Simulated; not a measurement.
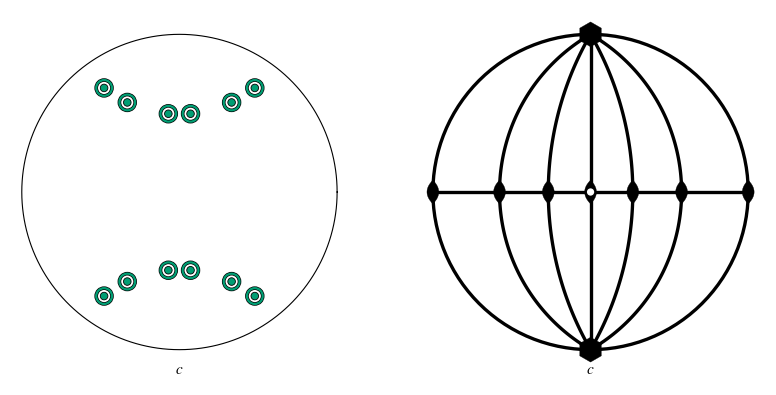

Stereographic projection: filled dots lie in the upper hemisphere, open rings in the lower; heavy lines are mirror planes (a heavy rim: a mirror in the plane of the page); lens, triangle, square and hexagon are 2-, 3-, 4- and 6-fold axes, a lens in an open square is −4, a triangle in an open hexagon −6; thin dashed diameters join the ends of axes that lie in the page; a small open circle marks inversion. The b axis points at the viewer. Left: one general form; right: the symmetry elements. Computed from the symmetry operations of a computed or model structure of composition Hf2S.

**Identify the point group and its elements.**

6/mmm (D6h), order 24, hexagonal system: one sixfold axis, six twofold axes, seven mirror planes, an inversion centre.

**Can such a crystal be piezoelectric, pyroelectric or chiral?**

It is centrosymmetric, so neither piezoelectric nor pyroelectric; it is not chiral.

The PBE cell relaxation behind this (6 atoms in its input) took 3.4 min of wall time on one thread of Arm Neoverse V2. The host was shared with other jobs. The program was a development build.
